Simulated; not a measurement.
Run report: Cu, geometry relaxation (part 1 of 2)

Cu (slab, 13 atoms in the cell), computed with DFT LDA, scalar-relativistic, plane waves, PAW, PAW set soft_1, no spin polarisation.

The structure derives from an entry of the Crystallography Open Database. The input holds or restrains some coordinates. Figures and captions count atoms from 1; the log counts them from 0 in places.

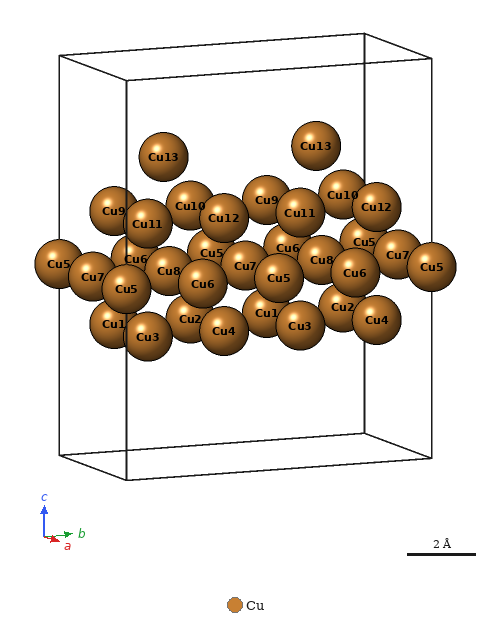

Figure 1. The structure as given in the input (spheres-only view of the 1 × 2 repeat of the cell, with the vacuum cut short, seen slightly off an axis; atoms are numbered from 1 in the order of the input). An atom can appear more than once, as a periodic image.

### Summary

| quantity | value |
| --- | --- |
| outcome | converged under the restraints of the input |
| electrons treated | 247 |
| free energy | −85217.1201 eV |
| work function, top face | 4.36 eV |
| work function, bottom face | 4.89 eV |
| Fermi energy | 2.151 eV |
| gap on the k-point mesh | none (metallic) |
| final volume | 468.26 Å³ |
| work function (upper face) | 4.36 eV |
| largest force (length of the vector) at the end, held atoms and coordinates included | 0.919 eV/Å |
| hardware | 4 threads of Arm Neoverse N1, 98 GiB of memory available, shared host |
| wall time | 3.1 min (CPU time 12 min) |
| peak memory | 1.9 GiB |

### Remarks

The program warns: the PAW datasets were made with another functional.

### Input file
```yaml
crystal:
  lattice:
    - [4.9751540563, 0.0, 0.0]
    - [0.0, 4.9751540563, 0.0]
    - [0.0, 0.0, 18.9178854445]
  atoms:
    - { symbol: Cu, position: [0.25, 0.25, 0.2114401217] }
    - { symbol: Cu, position: [0.25, 0.75, 0.2114401217] }
    - { symbol: Cu, position: [0.75, 0.25, 0.2114401217] }
    - { symbol: Cu, position: [0.75, 0.75, 0.2114401217] }
    - { symbol: Cu, position: [0.0, 0.0, 0.3017752139] }
    - { symbol: Cu, position: [0.0, 0.5, 0.3017752139] }
    - { symbol: Cu, position: [0.5, 0.0, 0.3017752139] }
    - { symbol: Cu, position: [0.5, 0.5, 0.3017752139] }
    - { symbol: Cu, position: [0.25, 0.25, 0.3921096502] }
    - { symbol: Cu, position: [0.25, 0.75, 0.3921096502] }
    - { symbol: Cu, position: [0.75, 0.25, 0.3921096502] }
    - { symbol: Cu, position: [0.75, 0.75, 0.3921096502] }
    - { symbol: Cu, position: [0.4166666667, 0.5, 0.4809145013] }
basis:
  ecutwfc: 420
kpoints:
  mp_grid: { grid: [6, 6, 1] }
hamiltonian:
  xc: lda
  pseudopotentials: { kind: paw, paw: { folder: soft_1 } }
scf:
  occupations: { method: gaussian, width: 0.1 }
output:
  forces: true
  eigenvalues: true
relax:
  adjacent_minimum: "off"
  f_tol: 0.025
  max_steps: 16
  constraints:
    - { sites: [0, 1, 2, 3, 4, 5, 6, 7, 8, 9, 10, 11] }
    - { sites: [12], fix: xy }
efield:
  axis: 3
  dipole_correction: true
  ramp_width: 0.04
```

Launched with:
```bash
dft run input.yaml --threads 4 --pin off --max-ram 12288MiB --backend cpu --events-out ev --progress --plain --runs-dir out
```

### What the program printed
```
Warning: [file] the record states the generating functional pbe (its physics header spells it `PBE`), which answers neither for hamiltonian.xc's functional nor for the lda family's — results may be inconsistent (PPs are generated against a specific XC)
Engine: dft, aarch64-unknown-linux-gnu
Pseudopotentials: kind: paw
Pseudopotential: Cu, paw, valence charge 19, recommended cutoff 420 eV (normal), [file]
Functional definition: SPW92
  exchange = slater_x
  correlation = pw_c
Crystal: 13 atoms, lattice volume = 468.258 Å³
Basis set: ecut = 420 eV, 9195 PW (Γ)
Bands: 149, of which v1, the nominal top of the filled ones, is band 124 counted from 1 (123 counted from 0)
Symmetry: 2 space group operations
Space group: Pm (ITA 6), of the structure as read, at distance tolerance 7.8e-5 Å
k-points: 16 of 36 (time reversal used)
Non-local potential: Cu, projectors of the file, l = 0: 3, l = 1: 2, l = 2: 3, l = 3: 1
PAW form: soft (Blöchl's): semilocal exchange-correlation on the pseudo side does not see the compensation charge
PAW frozen core: Cu, regenerated for the run's functional, and the local potential with it (the file was generated under x = pbe(κ = 0.804, μ = 0.2195149727645171), c = pbe(β = 0.06672455060314922))
PAW one-centre angular grid: Cu, 590 points (default); XC on 64 Gauss nodes
Initial density: superposition of atomic densities (neutral atoms: chi_scale 0, normalization atom)
Initial wavefunctions: pseudopotential atomic-orbital guess
Functional: x = slater, c = lda
SCF iter   1: F=—  HF=-85230.046244 eV  |F-HF|=—  |Δ(HF+E_count)|=         —  Δρ=1.54e-1  dr2=6.55e1  ethr=3.10e-3  p=-0.000 e·Å  D=-1.75e-5 V/Å  ΔV_dip=0.00 eV  dr2_dipole=9.93e-2  V_vac-E_F(+/−)=4.70/4.70 eV  ⟨swp⟩=9.1  Hψ=11201  notcnv=0  defer=67
efield: sawtooth ramp at fractional position 0.8262 (placed from the atoms, in the widest stretch of the axis that holds none; the zero of the levels goes with the place), width 0.0400; the density the first Hamiltonian is built on has a dipole p = -0.000 e·Å; the dipole correction subtracts the counter field D = -1.75e-5 V/Å, which shifts the + side's vacuum level by +0.00 eV against the − side's; the planar-averaged density in the ramp window peaks in size at 1.5e-5 e/Å³
preconditioner: auto → LDOS  [metal: Δε(μ)=0.046 eV  Ē_g=7.495 eV  σ=0.100 eV  W_gap=0.25  n_scr=110 (ndim 8)  ℏωp=20.5 eV  f_vac=0.626  D(μ)=6.10/eV (n_scr^D=28)  β→1.0]
SCF iter   2: F=—  HF=-85304.097102 eV  |F-HF|=—  |Δ(HF+E_count)|=    7.41e1  Δρ=3.06e-1  dr2=2.45e2  ethr=3.10e-3  p=0.130 e·Å  D=5.02e-2 V/Å  ΔV_dip=-0.95 eV  dr2_dipole=2.99e-2  V_vac-E_F(+/−)=2.30/3.25 eV  ⟨swp⟩=4.0  Hψ=7878  notcnv=0  defer=281  recentre
SCF iter   3: F=—  HF=-85217.855543 eV  |F-HF|=—  |Δ(HF+E_count)|=    8.62e1  Δρ=3.38e-2  dr2=3.39e0  ethr=3.10e-3  p=0.065 e·Å  D=2.50e-2 V/Å  ΔV_dip=-0.47 eV  dr2_dipole=6.34e-4  V_vac-E_F(+/−)=4.60/5.07 eV  ⟨swp⟩=4.0  Hψ=6788  notcnv=0  defer=298
SCF iter   4: F=—  HF=-85217.203727 eV  |F-HF|=—  |Δ(HF+E_count)|=   6.52e-1  Δρ=1.25e-2  dr2=4.18e-1  ethr=1.37e-3  p=0.073 e·Å  D=2.82e-2 V/Å  ΔV_dip=-0.53 eV  dr2_dipole=8.97e-3  V_vac-E_F(+/−)=4.35/4.88 eV  ⟨swp⟩=2.1  Hψ=3957  notcnv=0  defer=308
SCF iter   5: F=—  HF=-85217.116537 eV  |F-HF|=—  |Δ(HF+E_count)|=   8.72e-2  Δρ=3.11e-3  dr2=3.38e-2  ethr=1.69e-4  p=0.072 e·Å  D=2.77e-2 V/Å  ΔV_dip=-0.52 eV  dr2_dipole=1.57e-3  V_vac-E_F(+/−)=4.42/4.94 eV  ⟨swp⟩=2.0  Hψ=4051  notcnv=0  defer=301
SCF iter   6: F=—  HF=-85217.120692 eV  |F-HF|=—  |Δ(HF+E_count)|=   4.16e-3  Δρ=1.79e-3  dr2=9.33e-3  ethr=1.37e-5  p=0.073 e·Å  D=2.83e-2 V/Å  ΔV_dip=-0.54 eV  dr2_dipole=8.11e-5  V_vac-E_F(+/−)=4.38/4.92 eV  ⟨swp⟩=2.0  Hψ=3241  notcnv=0  defer=301
SCF iter   7: F=—  HF=-85217.119841 eV  |F-HF|=—  |Δ(HF+E_count)|=   8.51e-4  Δρ=4.43e-4  dr2=7.25e-4  ethr=3.78e-6  p=0.072 e·Å  D=2.79e-2 V/Å  ΔV_dip=-0.53 eV  dr2_dipole=4.55e-5  V_vac-E_F(+/−)=4.37/4.90 eV  ⟨swp⟩=2.0  Hψ=4001  notcnv=0  defer=301
SCF iter   8: F=—  HF=-85217.119829 eV  |F-HF|=—  |Δ(HF+E_count)|=   1.16e-5  Δρ=1.39e-4  dr2=1.32e-4  ethr=2.93e-7  p=0.073 e·Å  D=2.81e-2 V/Å  ΔV_dip=-0.53 eV  dr2_dipole=1.32e-5  V_vac-E_F(+/−)=4.37/4.90 eV  ⟨swp⟩=3.0  Hψ=4278  notcnv=0  defer=301
SCF iter   9: F=—  HF=-85217.119871 eV  |F-HF|=—  |Δ(HF+E_count)|=   4.23e-5  Δρ=1.22e-4  dr2=4.53e-5  ethr=5.34e-8  p=0.073 e·Å  D=2.81e-2 V/Å  ΔV_dip=-0.53 eV  dr2_dipole=1.77e-6  V_vac-E_F(+/−)=4.36/4.89 eV  ⟨swp⟩=2.0  Hψ=3230  notcnv=0  defer=301
SCF iter  10: F=-85217.119875 eV  HF=-85217.119874 eV  |F-HF|=1.44e-6  |Δ(HF+E_count)|=   2.81e-6  Δρ=3.62e-5  dr2=5.31e-6  ethr=6.33e-9  p=0.073 e·Å  D=2.82e-2 V/Å  ΔV_dip=-0.53 eV  dr2_dipole=1.96e-7  V_vac-E_F(+/−)=4.36/4.89 eV  ⟨swp⟩=15.5  Hψ=12694  notcnv=0
SCF 1 converged in 10 iterations: F = -85217.119875 eV  dr2 = 5.31e-6
  greatest PAW one-centre occupation: 1.000 electrons in one spin orbital (limit 2), on the Cu atom at site 12 (counted from 0), in its partial waves of l = 0
relax step   1: F+E_penalty+E_count = -85217.11987545 eV  Δ(F+E_penalty+E_count) = +0.000e0 eV  max|allowed force component| = 6.550e-2 eV/Å  Δτ_max = 0.0000 Å  (10 SCF iters, dr2 threshold 1.56e-5 eV, accepted)
Initial density: handed on by an earlier stage of this run
Initial wavefunctions: those handed on with the density
iter 1 solved again at ethr=4.04e-8 eV; its pass at ethr=3.10e-3 eV (dr2=9.98e-5 eV) is discarded
SCF iter   1: F=—  HF=-85217.120051 eV  |F-HF|=—  |Δ(HF+E_count)|=         —  Δρ=1.59e-4  dr2=9.84e-5  ethr=4.04e-8  p=0.073 e·Å  D=2.82e-2 V/Å  ΔV_dip=-0.53 eV  dr2_dipole=4.04e-6  V_vac-E_F(+/−)=4.36/4.89 eV  ⟨swp⟩=2.2  Hψ=6765  notcnv=0  defer=5
efield: sawtooth ramp at fractional position 0.8262 (handed on by an earlier solve), width 0.0400; the density the first Hamiltonian is built on has a dipole p = 0.073 e·Å; the dipole correction subtracts the counter field D = 2.82e-2 V/Å, which shifts the + side's vacuum level by -0.53 eV against the − side's; the planar-averaged density in the ramp window peaks in size at 1.4e-5 e/Å³
preconditioner: auto → LDOS  [metal: Δε(μ)=0.037 eV  Ē_g=8.134 eV  σ=0.100 eV  W_gap=0.20  n_scr=110 (ndim 8)  ℏωp=20.5 eV  f_vac=0.627  D(μ)=6.29/eV (n_scr^D=28)  β→1.0]
SCF iter   2: F=—  HF=-85217.120058 eV  |F-HF|=—  |Δ(HF+E_count)|=   7.82e-6  Δρ=2.49e-4  dr2=1.56e-4  ethr=3.98e-8  p=0.072 e·Å  D=2.80e-2 V/Å  ΔV_dip=-0.53 eV  dr2_dipole=7.89e-7  V_vac-E_F(+/−)=4.36/4.89 eV  ⟨swp⟩=3.0  Hψ=4089  notcnv=0  defer=5
SCF iter   3: F=—  HF=-85217.120040 eV  |F-HF|=—  |Δ(HF+E_count)|=   1.82e-5  Δρ=7.13e-5  dr2=1.73e-5  ethr=3.98e-8  p=0.073 e·Å  D=2.82e-2 V/Å  ΔV_dip=-0.53 eV  dr2_dipole=4.90e-7  V_vac-E_F(+/−)=4.35/4.89 eV  ⟨swp⟩=2.9  Hψ=4004  notcnv=0  defer=5
SCF iter   4: F=—  HF=-85217.120039 eV  |F-HF|=—  |Δ(HF+E_count)|=   1.06e-6  Δρ=1.56e-5  dr2=9.37e-7  ethr=7.01e-9  p=0.073 e·Å  D=2.82e-2 V/Å  ΔV_dip=-0.53 eV  dr2_dipole=1.70e-8  V_vac-E_F(+/−)=4.35/4.89 eV  ⟨swp⟩=2.1  Hψ=3268  notcnv=0  defer=5
SCF iter   5: F=—  HF=-85217.120040 eV  |F-HF|=—  |Δ(HF+E_count)|=   9.52e-7  Δρ=1.06e-5  dr2=2.79e-7  ethr=3.79e-10  p=0.073 e·Å  D=2.82e-2 V/Å  ΔV_dip=-0.53 eV  dr2_dipole=3.94e-9  V_vac-E_F(+/−)=4.35/4.89 eV  ⟨swp⟩=3.0  Hψ=4814  notcnv=0  defer=5
SCF iter   6: F=-85217.120041 eV  HF=-85217.120041 eV  |F-HF|=3.02e-7  |Δ(HF+E_count)|=   5.15e-7  Δρ=2.37e-6  dr2=1.90e-8  ethr=4.05e-11  p=0.073 e·Å  D=2.82e-2 V/Å  ΔV_dip=-0.53 eV  dr2_dipole=3.10e-9  V_vac-E_F(+/−)=4.35/4.89 eV  ⟨swp⟩=9.6  Hψ=9817  notcnv=0
SCF 2 converged in 6 iterations: F = -85217.120041 eV  dr2 = 1.90e-8
relax step   2: F+E_penalty+E_count = -85217.12004103 eV  Δ(F+E_penalty+E_count) = -1.656e-4 eV  max|allowed force component| = 3.842e-2 eV/Å  Δτ_max = 0.0031 Å  (6 SCF iters, accepted)
SCF iter   1: F=—  HF=-85217.120283 eV  |F-HF|=—  |Δ(HF+E_count)|=         —  Δρ=1.95e-4  dr2=1.41e-4  ethr=7.97e-7  p=0.073 e·Å  D=2.82e-2 V/Å  ΔV_dip=-0.53 eV  dr2_dipole=4.79e-6  V_vac-E_F(+/−)=4.35/4.89 eV  ⟨swp⟩=2.3  Hψ=4079  notcnv=0  defer=51
efield: sawtooth ramp at fractional position 0.8262 (handed on by an earlier solve), width 0.0400; the density the first Hamiltonian is built on has a dipole p = 0.073 e·Å; the dipole correction subtracts the counter field D = 2.82e-2 V/Å, which shifts the + side's vacuum level by -0.53 eV against the − side's; the planar-averaged density in the ramp window peaks in size at 1.5e-5 e/Å³
preconditioner: auto → LDOS  [metal: Δε(μ)=0.037 eV  Ē_g=8.135 eV  σ=0.100 eV  W_gap=0.21  n_scr=110 (ndim 8)  ℏωp=20.5 eV  f_vac=0.627  D(μ)=6.30/eV (n_scr^D=28)  β→1.0]
SCF iter   2: F=—  HF=-85217.120266 eV  |F-HF|=—  |Δ(HF+E_count)|=   1.71e-5  Δρ=2.75e-4  dr2=1.93e-4  ethr=5.73e-8  p=0.072 e·Å  D=2.79e-2 V/Å  ΔV_dip=-0.53 eV  dr2_dipole=1.32e-6  V_vac-E_F(+/−)=4.36/4.89 eV  ⟨swp⟩=2.9  Hψ=5041  notcnv=0  defer=77
SCF iter   3: F=—  HF=-85217.120263 eV  |F-HF|=—  |Δ(HF+E_count)|=   3.54e-6  Δρ=1.41e-4  dr2=5.50e-5  ethr=5.73e-8  p=0.073 e·Å  D=2.81e-2 V/Å  ΔV_dip=-0.53 eV  dr2_dipole=2.64e-7  V_vac-E_F(+/−)=4.36/4.89 eV  ⟨swp⟩=2.9  Hψ=4047  notcnv=0  defer=77
SCF iter   4: F=—  HF=-85217.120128 eV  |F-HF|=—  |Δ(HF+E_count)|=   1.34e-4  Δρ=3.93e-5  dr2=4.27e-6  ethr=2.23e-8  p=0.073 e·Å  D=2.81e-2 V/Å  ΔV_dip=-0.53 eV  dr2_dipole=1.02e-8  V_vac-E_F(+/−)=4.36/4.89 eV  ⟨swp⟩=2.0  Hψ=3853  notcnv=0  defer=77
SCF iter   5: F=—  HF=-85217.120128 eV  |F-HF|=—  |Δ(HF+E_count)|=   6.20e-7  Δρ=1.87e-5  dr2=9.07e-7  ethr=1.73e-9  p=0.073 e·Å  D=2.81e-2 V/Å  ΔV_dip=-0.53 eV  dr2_dipole=1.85e-8  V_vac-E_F(+/−)=4.36/4.89 eV  ⟨swp⟩=3.0  Hψ=4071  notcnv=0  defer=77
SCF iter   6: F=-85217.120128 eV  HF=-85217.120128 eV  |F-HF|=3.09e-7  |Δ(HF+E_count)|=   1.27e-7  Δρ=1.96e-6  dr2=2.37e-8  ethr=4.05e-11  p=0.073 e·Å  D=2.81e-2 V/Å  ΔV_dip=-0.53 eV  dr2_dipole=8.20e-9  V_vac-E_F(+/−)=4.36/4.89 eV  ⟨swp⟩=8.6  Hψ=11575  notcnv=0
SCF 3 converged in 6 iterations: F = -85217.120128 eV  dr2 = 2.37e-8
relax step   3: F+E_penalty+E_count = -85217.12012817 eV  Δ(F+E_penalty+E_count) = -8.714e-5 eV  max|allowed force component| = 9.896e-4 eV/Å  Δτ_max = 0.0044 Å  (6 SCF iters, accepted)
```

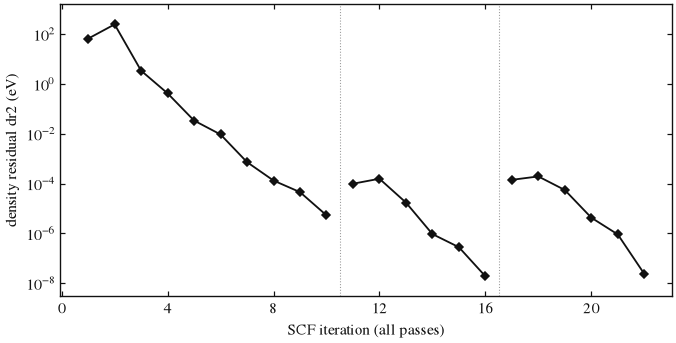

Figure 2. Convergence of the self-consistent field: density residual dr2 against the SCF iteration. The dotted lines part the SCF passes of the relaxation: geometry steps, rejected trials and re-solves on a re-selected basis. The passes take 10, 6 and 6 iterations.

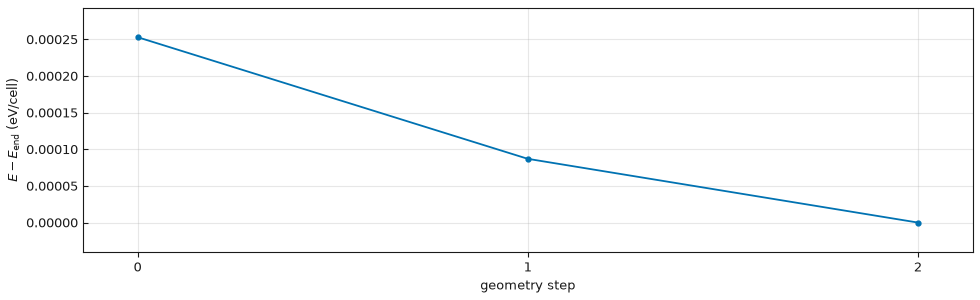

Figure 3. Progress of the restrained relaxation, step by step (the first geometry is step 0 here and step 1 in the log). After 2 geometry steps the energy has fallen by 0.3 meV per cell of the calculation. Largest force component left free by the constraints: 0.066 eV/Å at the start, 0.00099 eV/Å at the end. The largest move is that of Cu13, 0.008 Å. The cell stays as it was. Among the contacts that change: Cu10–Cu13 2.249 → 2.243 Å, Cu11–Cu13 2.668 → 2.664 Å. (Atoms are counted from 1 in the order of the input.)

```
SCF converged after 6 iterations
Free energy (F): -85217.120128 eV
Harris-Foulkes:  -85217.120128 eV  (|F-HF|=3.09e-7)
Internal energy: -85217.088631 eV  (E = F + TS)
E sigma→0 (E₀):  -85217.104380 eV
Entropy (-TS):   -0.031497 eV (-2.423 meV/atom)
Fermi energy:    2.151115 eV
Dipole field:    D = 0.027984 V/Å  (p = 0.072416 e·Å, saw-weighted, corrected)
Work function:   Φ+ = 4.3574 eV   Φ− = 4.8868 eV
Levels:          The Fermi level and band energies are counted from a zero that moves with the ramp; work functions are not
--- Per-component energies (eV) ---
  E_band       = -8216.956468
  E_kinetic    = 3425.816673
  E_local      = -406242.385370  (includes V_loc(G=0)·N_el)
  E_nonlocal   = 11646.751636
  E_hartree    = 196905.821420
  E_xc         = -889.414872
  E_vxc        = -1152.833486  (∫ρ·V_xc dr)
  E_paw        = -22722.587957  (= ΣΔE_a)
  E_vpaw       = -9710.016252  (= ΣTr[D̂ρ^β])
  E_aug_tail   = 0.012196  (compensation charges beyond the density's cutoff)
  E_efield     = 0.001013  (sawtooth field / dipole correction)
  E_vefield    = 4.010285  (∫n·V_field dr)
  E_ewald      = 132653.051037
  E_core_change = 5.845592  (= ΣΔE_core)
  E_smearing   = -0.031497  (= −TS)
  E_closure    = 0.000000  (closes the sum)
  Σ components = -85217.120128   (vs F -85217.120128, Δ=0.00e0)
--- Forces (eV/Å), atoms counted from 1 ---
  atom   1  Cu     0.03809342     0.04581278     0.00558530
  atom   2  Cu     0.03809342    -0.04581278     0.00558530
  atom   3  Cu    -0.03895340     0.04322434    -0.01112767
  atom   4  Cu    -0.03895340    -0.04322434    -0.01112767
  atom   5  Cu     0.03351477     0.00000000     0.03644743
  atom   6  Cu    -0.03057563     0.00000000    -0.19313143
  atom   7  Cu    -0.03266258     0.00000000    -0.17200271
  atom   8  Cu     0.03186285     0.00000000    -0.28992610
  atom   9  Cu    -0.27549138    -0.40504668    -0.15417346
  atom  10  Cu    -0.27549138     0.40504668    -0.15417346
  atom  11  Cu    -0.18434997     0.15575922     0.46959628
  atom  12  Cu    -0.18434997    -0.15575922     0.46959628
  atom  13  Cu     0.91925688     0.00000000    -0.00098955
  max |Σ_I F_I| component: 1.59e-4 eV/Å
--- Band table (eV; the first three rows and the last of 16) ---
```
